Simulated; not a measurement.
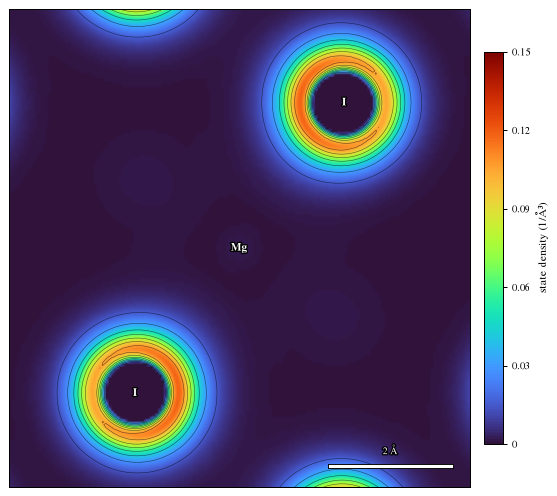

Figure 1: MgI2. Density of the Kohn–Sham states from −12.1 to −11.1 eV about the valence-band maximum (a separate group of bands), scaled to one electron a cell: a map on the (110) plane of the conventional cell.

Space group P-3m1. Spin-orbit coupling, left out here, splits and shifts the levels of such heavy elements, by tenths of an eV up to several eV.

Theory: DFT PBE, scalar-relativistic, plane waves, PAW.

In a PAW calculation such maps are meaningful between the atoms, not at the nuclei.

The calculation's input:

```
crystal:
  lattice:
    - [4.14, 0.0, 0.0]
    - [-2.07, 3.5853451717, 0.0]
    - [0.0, 0.0, 6.88]
  atoms:
    - { symbol: Mg, position: [0.0, 0.0, 0.0] }
    - { symbol: I, position: [0.3333333333, 0.6666666667, 0.25] }
    - { symbol: I, position: [0.6666666667, 0.3333333333, 0.75] }
basis:
  ecutwfc: 420
  fft_grid_basis: typed
kpoints:
  mp_grid: { grid: [9, 9, 4] }
hamiltonian:
  xc: pbe
  pseudopotentials: { kind: paw }
scf:
  occupations: { method: gaussian, width: 0.05 }
  n_extra_bands: 6
output:
  forces: true
  stress: false
  eigenvalues: true
  bader: false
  write_density: false
  volumetric_format: npy
  band_densities:
    - { e_range: [-2.34, -1.73] }
    - { e_range: [1.73, 2.34] }
    - { e_range: [-5.35, -4.13] }
    - { e_range: [-4.13, -2.94] }
    - { e_range: [-5.36, -1.71] }
    - { e_range: [-13.8, -12.82] }
  dos:
    e_range: [-30, 8]
    de: 0.02
    method: { smearing: { sigma: 0.03, scheme: gaussian } }
    projected: { site_lists: { I: [I], Mg: [Mg] } }
checkpoint:
  read: start.run
  write: ck
  compress: false
  write_wavefunctions: false
  write_every: 100000
```

Command:

```sh
dft run input.yaml --threads 1 --pin off --max-ram 2560MiB --backend cpu --events-out ev --progress --plain --runs-dir out
```

The picture shows the conventional cell (a = 4.14 Å, b = 4.14 Å, c = 6.88 Å, α = 90.00°, β = 90.00°, γ = 120.00°).

> Which atoms and orbitals make up these states?

Projected on a minimal set of atomic orbitals (Löwdin), they are I 5s (95 %).
- In space (atomic cells sized by Bader volumes) the density divides as I over 95 % and Mg little.
- The group holds 4 electrons when full, in the cell of the calculation (3 atoms).

Run time: 11 s on 1 thread of Arm Neoverse N1 (shared host), peak memory 0.38 GiB.
